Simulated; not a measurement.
System: Al.

Method: structures of one element relaxed from several starts, energies per atom over the lowest found; plane waves with PAW datasets, scalar-relativistic, 0 K, zero pressure, differences under 4 meV/atom not resolved, mostly without spin and no moment found where it was tried; k meshes differ from cell to cell, which blurs steps of a few meV. Level: PBEsol.

wave cutoff 420 eV.

The lowest cell of each common structure type is shown, the nine lowest types at most, among those that were run; symmetric cells are held by their symmetry and may be saddle points.

Describe the result: the energies of relaxed structures above the lowest found. The cases: dhcp; A15; simple hexagonal; fcc; bcc; 9R (Sm type); omega; hcp; beta-tin.

The lowest is fcc; among the types shown, next comes dhcp, from 12.0 meV/atom up. In rising order: fcc (0.0); dhcp (12.0); 9R (Sm type) (19.0); hcp (30.5); A15 (80.8); bcc (95.8); omega (118.4); simple hexagonal (236.2); beta-tin (301.4), in meV/atom.

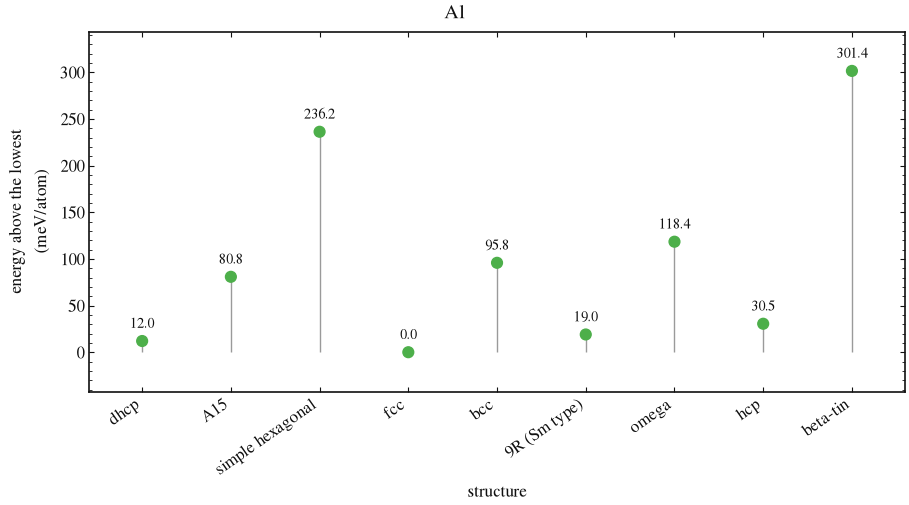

Caveats: the lowest cell of this level need not be the phase observed; 2 cells of other types, from 140 meV/atom up, lie in this range and aren't shown.

Cost: 14 timed runs behind this (PBEsol cell relaxation) needed 2 s to 2.9 min of wall time each (median 32 s), on 1 to 2 threads of Arm Neoverse V2 (where recorded). Some hosts were shared, and the program was a development build.
